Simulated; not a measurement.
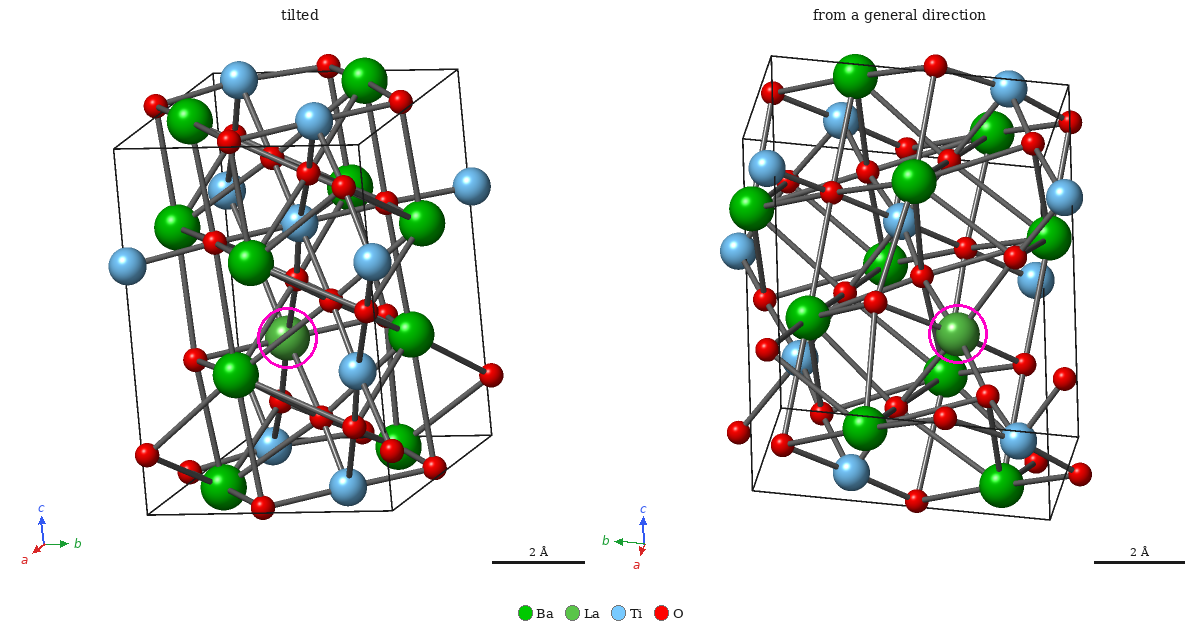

Structure drawing (ball-and-stick), viewed slightly off an axis and from a general direction. The supercell is outlined; an atom on or near a face, edge or corner is repeated at each equivalent position. The host is BaTiO₃, in a cell of 30 sites, and the cell is neutral. A ring marks the defect's site.

### What imperfection does the supercell contain?

Lanthanum on a titanium site (a substitutional impurity). It is bonded to six O in a distorted octahedral arrangement at about 2.2 to 2.4 Å.

The atoms were relaxed in the host's cell with DFT PBE, scalar-relativistic, plane waves, PAW.

The PBE relaxation behind this (30 atoms in its input) took 5.8 min (wall time) on 8 threads of Arm Neoverse V1, with a peak memory of 2.5 GiB. The machine was shared with other jobs. The program was a development build.
